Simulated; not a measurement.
System: La$_{2}$NiO$_{4}$.

Space group I4/mmm; not relaxed (largest force 0.4 eV/Å); spin-polarised. It comes out metallic at this level (no Hubbard term), which in such compounds can be an artefact. Net moment 2.0 μB in the 7-atom cell of the calculation; other magnetic orders weren't tried. r2SCAN tends to overestimate the moments of metals.

```
CELL_PARAMETERS angstrom
3.87600 0.00000 0.00000
0.00000 3.87600 0.00000
0.00000 0.00000 12.68300
ATOMIC_POSITIONS crystal
La 0.00000 0.00000 0.36250
La 0.50000 0.50000 0.86250
La 0.50000 0.50000 0.13750
La 0.00000 0.00000 0.63750
Ni 0.00000 0.00000 0.00000
Ni 0.50000 0.50000 0.50000
O 0.00000 0.50000 0.00000
O 0.50000 0.00000 0.50000
O 0.50000 0.00000 0.00000
O 0.00000 0.50000 0.50000
O 0.00000 0.00000 0.17970
O 0.50000 0.50000 0.67970
O 0.50000 0.50000 0.32030
O 0.00000 0.00000 0.82030
```

Method: DFT r2SCAN, scalar-relativistic, plane waves, PAW.

### What makes up the frontier states of this crystal?

The calculation finds no gap at the Fermi level (semilocal functionals can close small gaps).
The states at the Fermi level: La 5d (40 %), O 2p (30 %) and Ni 3d (25 %) by Löwdin projection on a minimal orbital set; in space O about 40 %, La about 35 % and Ni about 25 %.

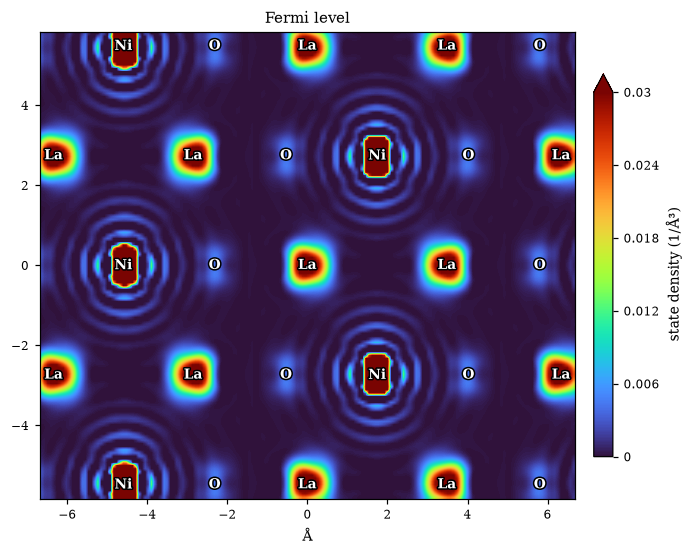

Computed densities of these states (window −0.25 to +0.25 eV about the Fermi level) on the (11̄0) plane of the conventional cell.

Core electrons are frozen (PAW), so the fields are smoothed inside the atomic spheres.

Run time: 57 s on 2 threads of Arm Neoverse N1, on a shared host, peak memory 0.84 GiB.
